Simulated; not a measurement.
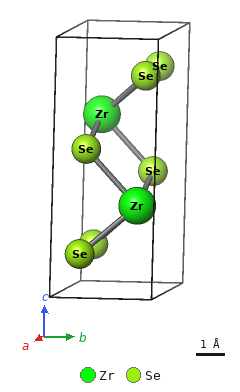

Solid ZrSe3 (built on the measured structure type), before the relaxation. The picture is a ball-and-stick view of the cell of the calculation, seen slightly off an axis.

Level of theory: DFT, r2SCAN+rVV10, plane waves, PAW.

The input:
```yaml
crystal:
  lattice:
    - [5.3873214304, 0.0, 0.0046095467]
    - [0.0, 3.7277324751, 0.0]
    - [-1.2160866949, 0.0, 9.2356626998]
  atoms:
    - { symbol: Zr, position: [0.2854267099, 0.25, 0.659649351] }
    - { symbol: Zr, position: [0.7145732901, 0.75, 0.340350649] }
    - { symbol: Se, position: [0.7634441093, 0.25, 0.5570639381] }
    - { symbol: Se, position: [0.2365558907, 0.75, 0.4429360619] }
    - { symbol: Se, position: [0.4491443982, 0.25, 0.1708931737] }
    - { symbol: Se, position: [0.5508556018, 0.75, 0.8291068263] }
    - { symbol: Se, position: [0.889322544, 0.25, 0.161500195] }
    - { symbol: Se, position: [0.110677456, 0.75, 0.838499805] }
kpoints:
  mp_grid: { grid: [4, 6, 4] }
hamiltonian:
  xc: r2scan
  dispersion: rvv10
scf:
  occupations: { method: fermi_dirac, width: 0.02 }
relax:
  f_tol: 0.005
  cell: {}
output:
  write_density: true
  write_potential: true
  elf: true
  volumetric_format: npy
```

Launched with:
```bash
dft run input.yaml --threads 4 --pin off --max-ram 7372MiB --backend cpu --events-out ev --progress --plain --runs-dir out
```

**Where does the relaxation end?**

The largest moves relative to the cell, 0.067 Å, are those of Se7 and Se8. Se8 goes along [2 0 −3]. Largest moves by element: Se 0.067 Å, Zr 0.032 Å. The volume changes by +4.0 %, with a 5.387 → 5.457 Å (+1.3 %), b 3.728 → 3.764 Å (+1.0 %), c 9.315 → 9.480 Å (+1.8 %), β 97.5° → 97.6°. Among the contacts that change: Se5–Se7 2.384 → 2.346 Å, Zr1–Se3 2.850 → 2.886 Å, Zr1–Se6 2.725 → 2.744 Å, Zr1–Se8 2.746 → 2.757 Å. The space group stays P2_1/m (No. 11). The energy falls by 6.7 meV per atom in 4 accepted moves (7 points after the start). Largest force component: 0.37 eV/Å at the start, 0.0011 eV/Å at the end. Pressure: 1.22 GPa at the start and 0.00 GPa at the end. The line search rejected the trial steps at points 1, 3 of the run, counted from 0. At 1 point the geometry stayed and the basis and grid were re-selected for the new cell (energy shift of 0.2 meV per atom at most each time). Cost: 2.8 min on 4 threads of Arm Neoverse V1, on a shared host, peak memory 1.5 GiB.

Step by step:

| step | E − E(0), meV/atom | largest force component, eV/Å | pressure, GPa | volume, Å³/atom | note |
| --- | --- | --- | --- | --- | --- |
| 0 | 0.00 | 0.3660 | 1.22 | 23.187 |  |
| 1 | 9.41 | 0.3224 | -1.32 | 25.585 | rejected |
| 2 | -5.99 | 0.1389 | -0.45 | 24.259 |  |
| 3 | -5.90 | 0.2366 | 0.51 | 24.046 | rejected |
| 4 | -6.53 | 0.0187 | -0.07 | 24.157 |  |
| 5 | -6.58 | 0.0086 | -0.02 | 24.121 |  |
| 6 | -6.59 | 0.0011 | 0.00 | 24.122 |  |
| 7 | -6.74 | 0.0011 | 0.00 | 24.122 | same geometry, new basis |

The end point in the same view:

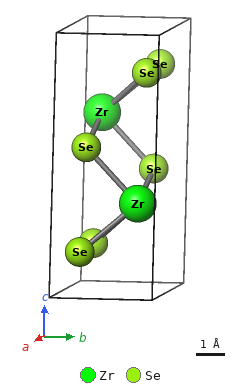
